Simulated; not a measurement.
# Run report: ZnO, geometry relaxation

The run: geometry relaxation of ZnO (P6₃mc, 4 atoms in the cell). Method and program: DFT PBE, scalar-relativistic, plane waves, PAW, no spin polarisation.

The structure derives from a Materials Project entry. It belongs to a series of runs on one base structure; here: strain along c alone, the other axes held, atoms relaxed: -4.0 %.

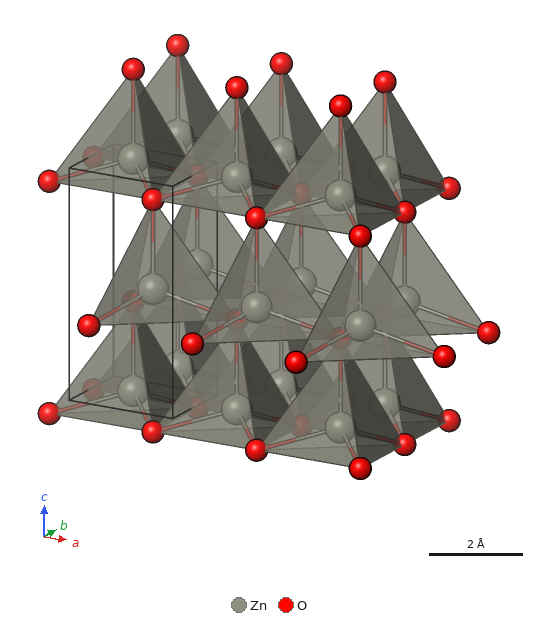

Figure 1. The starting structure (polyhedral view of the cell of the calculation, repeated 3 × 2 × 1, seen slightly off an axis; polyhedra are completed across the faces of the cell). An atom can appear more than once, as a periodic image.

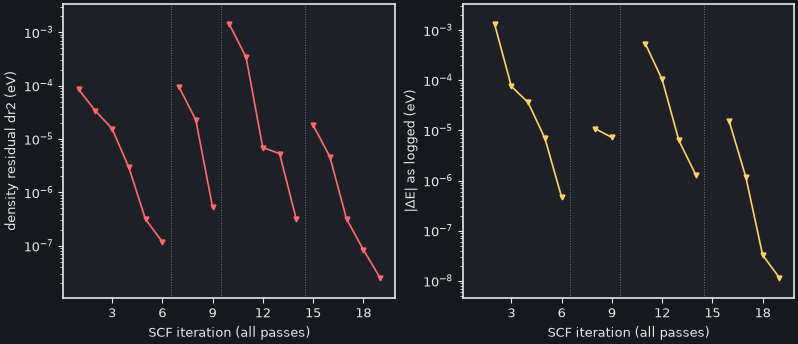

Figure 2. Convergence of the self-consistent field: density residual dr2 and size of the energy change against the SCF iteration. The dotted lines part the SCF passes of the relaxation: geometry steps, rejected trials and re-solves on a re-selected basis. The passes take 6, 3, 5 and 5 iterations.

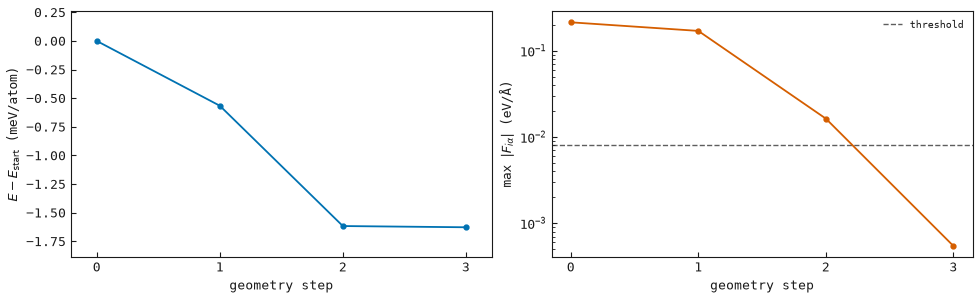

Figure 3. Progress of the relaxation, step by step (the first geometry is step 0 here and step 1 in the log).

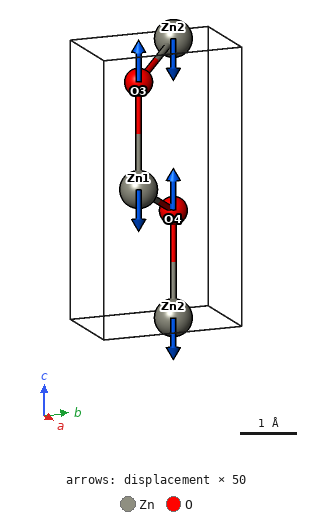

Figure 4. The starting structure with the displacements as blue arrows, magnified 50 times (ball-and-stick view of the cell of the calculation, seen slightly off an axis). The largest moves, 0.016 Å, are those of Zn1, Zn2, O3 and O4. Largest moves by element: O 0.016 Å, Zn 0.016 Å. The lattice vectors keep their values. Among the contacts that change: Zn1–O3 1.953 → 1.985 Å, Zn1–O4 1.982 → 1.973 Å. The space group stays P6_3mc (No. 186). The energy falls by 1.6 meV per atom in 3 geometry steps. Largest force component: 0.21 eV/Å at the start, 0.00055 eV/Å at the end. (Atoms are counted from 1 in the order of the input.)

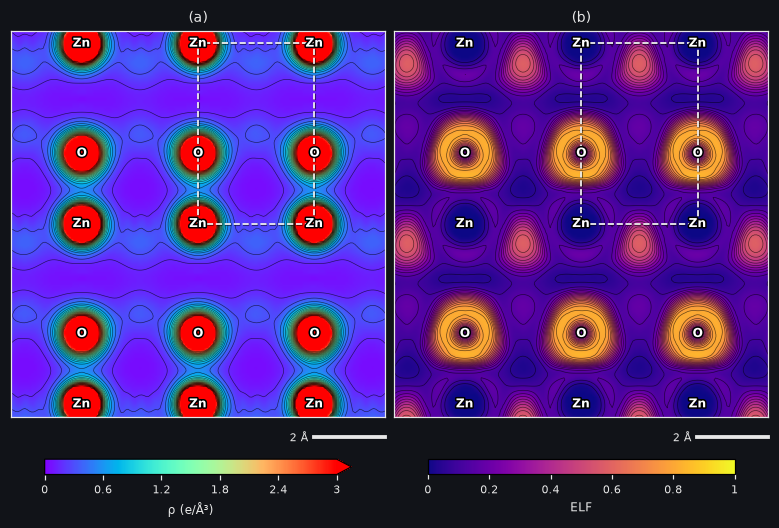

Figure 5. (a) valence charge density (pseudo); (b) electron localisation function on the (010) plane of the conventional cell. The section cuts through Zn and O sites. Zn–O (1.98 Å): ρ is about 0.59 e/Å³ halfway; the ELF is about 0.25 at the midpoint. Away from the nuclei the density in this plane falls to 0.05 e/Å³ at its lowest. The plotted fields are those of the smooth pseudo-waves, so they aren't physical inside the PAW spheres.

These pictures come from the run below.

### Input file
```yaml
crystal:
  lattice:
    - [3.2793907632, 0.0, 0.0]
    - [-1.6396953816, 2.8400357098, 0.0]
    - [0.0, 0.0, 5.0815038426]
  atoms:
    - { symbol: Zn, position: [0.6666666667, 0.3333333333, 0.497965204] }
    - { symbol: Zn, position: [0.3333333333, 0.6666666667, -0.002034796] }
    - { symbol: O, position: [0.6666666667, 0.3333333333, 0.882344796] }
    - { symbol: O, position: [0.3333333333, 0.6666666667, 0.382344796] }
basis:
  ecutwfc: 420
kpoints:
  mp_grid: { grid: [12, 12, 6] }
hamiltonian:
  xc: pbe
scf:
  occupations: { method: gaussian, width: 0.02 }
output:
  forces: true
  stress: true
  eigenvalues: true
  write_density: true
  write_potential: true
  elf: true
  volumetric_format: npy
relax:
  adjacent_minimum: "off"
  f_tol: 0.008
  max_steps: 40
```

Launched with:
```bash
dft run input.yaml --threads 1 --pin off --max-ram 2560MiB --backend cpu --events-out ev --progress --plain --runs-dir out
```

### What the program printed
```
Warning: output.stress: scf.convergence.dr2_threshold = 6.4e-8 eV (the default of a walk held to its f_tol) is looser than the 4e-10 eV advised for a printed stress (1e-10 eV for each atom of the cell: 4). What an SCF threshold leaves in a stress goes as its square root, and in the free energy as the threshold itself, and one threshold admits the most on a small cell: of the crystals measured, under no hybrid functional and no lock of the moments, on runs that ended without the residual-converged pass, on stresses that held no estimate of that error, the worst erred by over 100 MPa in a component at 1e-7 eV an atom and by under 5 at 1e-10. Every solve of this run answers to scf.convergence.dr2_threshold, and the tensor of one is reported: a single SCF on the reported geometry and on this run's grids (its basis.xc_grid and basis.ecutrho_ratio typed), with scf.convergence.dr2_threshold at 4e-10 eV or tighter, prints it and tightens no other solve. Else set scf.convergence.dr2_threshold to 4e-10 eV or tighter. The threshold is an SCF's pass mark: one that does not reach it within its budget of iterations ends unconverged, or closes short of it on a stop that the run arms, and scf.convergence.dr2_threshold's page says what that costs each kind of run
Engine: dft, aarch64-unknown-linux-gnu
Pseudopotentials: kind: paw
Pseudopotential: Zn, paw, valence charge 12, recommended cutoff 420 eV (normal), Zn.paw
Pseudopotential: O, paw, valence charge 6, recommended cutoff 420 eV (normal), O.paw
Functional definition: PBE
  parameter kappa = 0.804
  parameter beta = 0.06672455060314922
  exchange = pbe_x(kappa = kappa, mu = beta*pi^2/3)
  correlation = pbe_c(beta = beta)
Crystal: 4 atoms, lattice volume = 47.327 Å³
Basis set: ecut = 420 eV, 953 PW (Γ), exchange–correlation on 48×48×72 points (8 copies of the dense FFT grid, shifted against one another)
Bands: 22, of which v1, the nominal top of the filled ones, is band 18 counted from 1 (17 counted from 0)
Symmetry: 12 space group operations
Space group: P63mc (ITA 186), of the structure as read, at distance tolerance 3.6e-5 Å
k-points: 76 of 864 (time reversal used)
Non-local potential: Zn, projectors of the file, l = 0: 2, l = 1: 2, l = 2: 3, l = 3: 1
Non-local potential: O, projectors of the file, l = 0: 2, l = 1: 2, l = 2: 1
PAW form: soft (Blöchl's): semilocal exchange-correlation on the pseudo side does not see the compensation charge
PAW one-centre angular grid: Zn, 590 points (default); XC on 64 Gauss nodes
PAW one-centre angular grid: O, 110 points (default); XC on 64 Gauss nodes
Initial density: superposition of atomic densities (neutral atoms: chi_scale 0, normalization atom), corrected by the library's trained network
Initial wavefunctions: pseudopotential atomic-orbital guess
Functional: x = pbe(κ = 0.804, μ = 0.2195149727645171), c = pbe(β = 0.06672455060314922)
SCF iter   1: F=—  HF=-7773.635780 eV  |F-HF|=—  |Δ(HF+E_count)|=         —  Δρ=7.36e-4  dr2=8.57e-5  ethr=1.77e-3  ⟨swp⟩=6.0  Hψ=7458  notcnv=0
preconditioner: auto → Resta (q_TF=auto, 2.607 Å⁻¹)  ε∞=7.5  [insulator: Δε(μ)=0.851 eV  Ē_g=12.707 eV  σ=0.020 eV  W_gap=1.00  n_scr=22 (ndim 8)  ℏωp=32.4 eV  f_vac=0.039  D(μ)=0.00/eV (n_scr^D=0)  ε∞_Penn≈7.5]
SCF iter   2: F=—  HF=-7773.637102 eV  |F-HF|=—  |Δ(HF+E_count)|=   1.32e-3  Δρ=4.38e-4  dr2=3.39e-5  ethr=2.38e-7  ⟨swp⟩=2.8  Hψ=4380  notcnv=0
SCF iter   3: F=—  HF=-7773.637178 eV  |F-HF|=—  |Δ(HF+E_count)|=   7.58e-5  Δρ=2.56e-4  dr2=1.57e-5  ethr=9.42e-8  ⟨swp⟩=2.0  Hψ=2887  notcnv=0
SCF iter   4: F=—  HF=-7773.637214 eV  |F-HF|=—  |Δ(HF+E_count)|=   3.62e-5  Δρ=1.09e-4  dr2=2.96e-6  ethr=4.35e-8  ⟨swp⟩=2.1  Hψ=2789  notcnv=0
iter 5 did not close the SCF: its close was put off for the readings that it lacked (scf_convergence_deferred on its scf_iter line)
SCF iter   5: F=-7773.637222 eV  HF=-7773.637221 eV  |F-HF|=1.56e-7  |Δ(HF+E_count)|=   6.99e-6  Δρ=3.01e-5  dr2=3.14e-7  ethr=8.23e-9  ⟨swp⟩=2.0  Hψ=2884  notcnv=0
SCF iter   6: F=-7773.637222 eV  HF=-7773.637222 eV  |F-HF|=1.73e-8  |Δ(HF+E_count)|=   4.68e-7  Δρ=1.69e-5  dr2=1.19e-7  ethr=8.72e-10  ⟨swp⟩=6.0  Hψ=11453  notcnv=0
SCF 1 converged in 6 iterations: F = -7773.637222 eV  dr2 = 1.19e-7
  greatest PAW one-centre occupation: 0.987 electrons in one spin orbital (limit 2), on the Zn atom at site 1 (counted from 0), in its partial waves of l = 2
relax step   1: F+E_penalty+E_count = -7773.63722194 eV  Δ(F+E_penalty+E_count) = +0.000e0 eV  max|allowed force component| = 2.142e-1 eV/Å  Δτ_max = 0.0000 Å  (6 SCF iters, dr2 threshold 1.60e-6 eV, accepted)
Initial density: handed on by an earlier stage of this run
Initial wavefunctions: those handed on with the density
iter 1 solved again at ethr=2.52e-7 eV; its pass at ethr=3.10e-3 eV (dr2=9.06e-5 eV) is discarded
SCF iter   1: F=—  HF=-7773.639503 eV  |F-HF|=—  |Δ(HF+E_count)|=         —  Δρ=6.84e-4  dr2=9.42e-5  ethr=2.52e-7  ⟨swp⟩=2.1  Hψ=5806  notcnv=0
preconditioner: auto → Resta (q_TF=auto, 2.607 Å⁻¹)  ε∞=7.5  [insulator: Δε(μ)=0.849 eV  Ē_g=12.704 eV  σ=0.020 eV  W_gap=1.00  n_scr=22 (ndim 8)  ℏωp=32.4 eV  f_vac=0.040  D(μ)=0.00/eV (n_scr^D=0)  ε∞_Penn≈7.5]
SCF iter   2: F=—  HF=-7773.639492 eV  |F-HF|=—  |Δ(HF+E_count)|=   1.09e-5  Δρ=3.27e-4  dr2=2.29e-5  ethr=2.52e-7  ⟨swp⟩=2.1  Hψ=2823  notcnv=0
SCF iter   3: F=-7773.639485 eV  HF=-7773.639485 eV  |F-HF|=1.22e-7  |Δ(HF+E_count)|=   7.23e-6  Δρ=3.90e-5  dr2=5.36e-7  ethr=7.97e-9  ⟨swp⟩=7.7  Hψ=13163  notcnv=0
SCF 2 converged in 3 iterations: F = -7773.639485 eV  dr2 = 5.36e-7
  greatest PAW one-centre occupation: 0.987 electrons in one spin orbital (limit 2), on the Zn atom at site 0 (counted from 0), in its partial waves of l = 2
relax step   2: F+E_penalty+E_count = -7773.63948518 eV  Δ(F+E_penalty+E_count) = -2.263e-3 eV  max|allowed force component| = 1.703e-1 eV/Å  Δτ_max = 0.0029 Å  (3 SCF iters, dr2 threshold 2.87e-6 eV, accepted)
SCF iter   1: F=—  HF=-7773.644320 eV  |F-HF|=—  |Δ(HF+E_count)|=         —  Δρ=2.66e-3  dr2=1.42e-3  ethr=3.98e-5  ⟨swp⟩=3.8  Hψ=4963  notcnv=0
preconditioner: auto → Resta (q_TF=auto, 2.607 Å⁻¹)  ε∞=7.5  [insulator: Δε(μ)=0.848 eV  Ē_g=12.707 eV  σ=0.020 eV  W_gap=1.00  n_scr=22 (ndim 8)  ℏωp=32.4 eV  f_vac=0.040  D(μ)=0.00/eV (n_scr^D=0)  ε∞_Penn≈7.5]
SCF iter   2: F=—  HF=-7773.643786 eV  |F-HF|=—  |Δ(HF+E_count)|=   5.34e-4  Δρ=1.27e-3  dr2=3.41e-4  ethr=3.94e-6  ⟨swp⟩=2.2  Hψ=3266  notcnv=0
SCF iter   3: F=—  HF=-7773.643682 eV  |F-HF|=—  |Δ(HF+E_count)|=   1.04e-4  Δρ=1.40e-4  dr2=6.90e-6  ethr=9.48e-7  ⟨swp⟩=2.0  Hψ=2972  notcnv=0
SCF iter   4: F=—  HF=-7773.643688 eV  |F-HF|=—  |Δ(HF+E_count)|=   6.30e-6  Δρ=1.23e-4  dr2=5.34e-6  ethr=5.04e-9  ⟨swp⟩=10.6  Hψ=15360  notcnv=0
SCF iter   5: F=-7773.643687 eV  HF=-7773.643687 eV  |F-HF|=1.44e-7  |Δ(HF+E_count)|=   1.32e-6  Δρ=2.88e-5  dr2=3.13e-7  ethr=5.04e-9  ⟨swp⟩=6.3  Hψ=11856  notcnv=0
SCF 3 converged in 5 iterations: F = -7773.643687 eV  dr2 = 3.13e-7
relax step   3: F+E_penalty+E_count = -7773.64368670 eV  Δ(F+E_penalty+E_count) = -4.202e-3 eV  max|allowed force component| = 1.635e-2 eV/Å  Δτ_max = 0.0115 Å  (5 SCF iters, dr2 threshold 1.81e-6 eV, accepted)
SCF iter   1: F=—  HF=-7773.643747 eV  |F-HF|=—  |Δ(HF+E_count)|=         —  Δρ=3.03e-4  dr2=1.83e-5  ethr=4.96e-7  ⟨swp⟩=2.0  Hψ=4562  notcnv=0
preconditioner: auto → Resta (q_TF=auto, 2.607 Å⁻¹)  ε∞=7.5  [insulator: Δε(μ)=0.848 eV  Ē_g=12.709 eV  σ=0.020 eV  W_gap=1.00  n_scr=22 (ndim 8)  ℏωp=32.4 eV  f_vac=0.041  D(μ)=0.00/eV (n_scr^D=0)  ε∞_Penn≈7.5]
SCF iter   2: F=—  HF=-7773.643732 eV  |F-HF|=—  |Δ(HF+E_count)|=   1.54e-5  Δρ=1.47e-4  dr2=4.67e-6  ethr=5.08e-8  ⟨swp⟩=2.3  Hψ=3426  notcnv=0
SCF iter   3: F=—  HF=-7773.643731 eV  |F-HF|=—  |Δ(HF+E_count)|=   1.16e-6  Δρ=3.09e-5  dr2=3.18e-7  ethr=1.30e-8  ⟨swp⟩=2.0  Hψ=2838  notcnv=0
SCF iter   4: F=—  HF=-7773.643730 eV  |F-HF|=—  |Δ(HF+E_count)|=   3.26e-8  Δρ=1.48e-5  dr2=8.48e-8  ethr=1.78e-10  ⟨swp⟩=9.1  Hψ=13467  notcnv=0
SCF iter   5: F=-7773.643730 eV  HF=-7773.643730 eV  |F-HF|=1.26e-9  |Δ(HF+E_count)|=   1.15e-8  Δρ=7.54e-6  dr2=2.52e-8  ethr=1.78e-10  ⟨swp⟩=7.0  Hψ=9884  notcnv=0
SCF 4 converged in 5 iterations: F = -7773.643730 eV  dr2 = 2.52e-8
relax step   4: F+E_penalty+E_count = -7773.64373050 eV  Δ(F+E_penalty+E_count) = -4.379e-5 eV  max|allowed force component| = 5.445e-4 eV/Å  Δτ_max = 0.0013 Å  (5 SCF iters, accepted)
SCF converged after 5 iterations
Free energy (F): -7773.643730 eV
Harris-Foulkes:  -7773.643730 eV  (|F-HF|=1.26e-9)
Internal energy: -7773.643730 eV  (E = F + TS)
E sigma→0 (E₀):  -7773.643730 eV
Fermi energy:    7.711940 eV
--- Per-component energies (eV) ---
  E_band       = 68.211737
  E_kinetic    = 612.241417
  E_local      = -3995.399452  (includes V_loc(G=0)·N_el)
  E_nonlocal   = 1335.545341
  E_hartree    = 1642.756145
  E_xc         = -420.137128
  E_vxc        = -290.110405  (∫ρ·V_xc dr)
  E_paw        = -3980.620809  (= ΣΔE_a)
  E_vpaw       = -879.580648  (= ΣTr[D̂ρ^β])
  E_aug_tail   = 0.004139  (compensation charges beyond the density's cutoff)
  E_ewald      = -2968.033384
  E_smearing   = -0.000000  (= −TS)
  E_closure    = -0.000000  (closes the sum)
  Σ components = -7773.643730   (vs F -7773.643730, Δ=0.00e0)
--- Forces (eV/Å), atoms counted from 1 ---
  atom   1  Zn     0.00000000     0.00000000    -0.00052697
  atom   2  Zn    -0.00000000    -0.00000000    -0.00052697
  atom   3  O      0.00000000    -0.00000000     0.00056209
  atom   4  O     -0.00000000     0.00000000     0.00056209
  max |Σ_I F_I| component: 7.02e-5 eV/Å
--- Stress (GPa, compression-positive) ---
        4.346678      -0.000000      -0.000000
        0.000000       4.346678       0.000000
       -0.000000       0.000000       7.971948
  P = ⅓ Tr σ = 5.5551 GPa (55.551 kbar)
--- Band table (eV; the first three rows and the last of 76) ---
  k-point 0: bands = ["-10.8031", "-10.0149", "1.5597", "1.5597", "1.7235", "1.7235", "1.7593", "1.8008", "2.7596", "2.7596", "2.9933", "2.9933", "3.2958", "6.4880", "6.4880", "7.1904", "7.2878", "7.2878", "8.1357", "12.4050", "15.8489", "19.9006"]
  k-point 1: bands = ["-10.7528", "-10.0701", "1.5631", "1.5631", "1.6531", "1.6966", "1.7042", "1.7042", "2.7824", "2.7824", "2.9856", "2.9856", "3.6361", "6.5432", "6.5432", "6.6589", "7.2365", "7.2365", "8.7838", "12.2267", "16.0081", "19.8961"]
  k-point 2: bands = ["-10.6134", "-10.2192", "1.4741", "1.5571", "1.5778", "1.5778", "1.6585", "1.6585", "2.8396", "2.8396", "2.9578", "2.9578", "4.3479", "5.9054", "6.6934", "6.6934", "7.0943", "7.0943", "9.8123", "11.6864", "16.5642", "19.1756"]
  k-point 75: bands = ["-9.9327", "-9.9327", "1.5211", "1.5211", "1.8533", "1.8533", "2.2808", "2.2808", "2.7827", "2.7827", "3.2982", "3.2982", "3.6301", "3.6301", "4.5208", "4.5208", "6.2178", "6.2178", "15.4220", "15.4220", "15.4473", "15.4473"]
--- Relaxed structure (4 steps of the walk, 4 accepted, 0 SCFs on fresh bases) ---
  F+E_penalty+E_count = -7773.64373050 eV   max|allowed force component| = 5.445e-4 eV/Å
  atoms:
    - { symbol: Zn, position: [0.6666666666666665, 0.33333333333333326, 0.4948741416585777] }
    - { symbol: Zn, position: [0.33333333333333326, 0.6666666666666665, -0.005125858341422278] }
    - { symbol: O, position: [0.6666666666666665, 0.33333333333333326, 0.8854358583414225] }
    - { symbol: O, position: [0.33333333333333326, 0.6666666666666665, 0.3854358583414222] }
```

### Trajectory as extended XYZ (Å, eV, eV/Å), 4 frames, from step=1 to step=4
```
4
Lattice="3.2794 0.0000 0.0000 -1.6397 2.8400 0.0000 0.0000 0.0000 5.0815" Properties=species:S:1:pos:R:3:forces:R:3 step=1 energy=-7773.63722
Zn    1.6397    0.9467    2.5304    0.0000   0.0000  -0.2143
Zn    0.0000    1.8934   -0.0103    0.0000   0.0000  -0.2143
O     1.6397    0.9467    4.4836    0.0000   0.0000   0.2142
O     0.0000    1.8934    1.9429    0.0000   0.0000   0.2142
4
Lattice="3.2794 0.0000 0.0000 -1.6397 2.8400 0.0000 0.0000 0.0000 5.0815" Properties=species:S:1:pos:R:3:forces:R:3 step=2 energy=-7773.63948
Zn    1.6397    0.9467    2.5275    0.0000   0.0000  -0.1702
Zn    0.0000    1.8934   -0.0133    0.0000   0.0000  -0.1702
O     1.6397    0.9467    4.4866    0.0000   0.0000   0.1705
O     0.0000    1.8934    1.9458    0.0000   0.0000   0.1705
4
Lattice="3.2794 0.0000 0.0000 -1.6397 2.8400 0.0000 0.0000 0.0000 5.0815" Properties=species:S:1:pos:R:3:forces:R:3 step=3 energy=-7773.64369
Zn    1.6397    0.9467    2.5160    0.0000   0.0000  -0.0163
Zn    0.0000    1.8934   -0.0248    0.0000   0.0000  -0.0163
O     1.6397    0.9467    4.4981    0.0000   0.0000   0.0164
O     0.0000    1.8934    1.9573    0.0000   0.0000   0.0164
4
Lattice="3.2794 0.0000 0.0000 -1.6397 2.8400 0.0000 0.0000 0.0000 5.0815" Properties=species:S:1:pos:R:3:forces:R:3 step=4 energy=-7773.64373
Zn    1.6397    0.9467    2.5147    0.0000   0.0000  -0.0005
Zn    0.0000    1.8934   -0.0260    0.0000   0.0000  -0.0005
O     1.6397    0.9467    4.4993    0.0000   0.0000   0.0006
O     0.0000    1.8934    1.9586    0.0000   0.0000   0.0006
```

### Key numbers

```json
{"quantity": "outcome", "value": "converged"}
{"quantity": "space group (tolerance 0.01 Å)", "value": "P6₃mc (186)"}
{"quantity": "electrons treated", "value": "36"}
{"quantity": "free energy", "value": "−7773.6437 eV"}
{"quantity": "Fermi energy", "value": "7.712 eV"}
{"quantity": "gap on the k-point mesh", "value": "0.85 eV"}
{"quantity": "pressure", "value": "5.56 GPa"}
{"quantity": "final volume", "value": "47.33 Å³"}
{"quantity": "largest force (length of the vector) at the end", "value": "0.001 eV/Å"}
{"quantity": "final cell", "value": "a = 3.279 Å, b = 3.279 Å, c = 5.082 Å, α = 90.00°, β = 90.00°, γ = 120.00°"}
{"quantity": "hardware", "value": "1 thread of Arm Neoverse V2, 24 GiB of memory available, shared host"}
{"quantity": "wall time", "value": "34 s"}
{"quantity": "peak memory", "value": "0.38 GiB"}
```

The program warns: the SCF threshold is looser than advised for the printed stress.
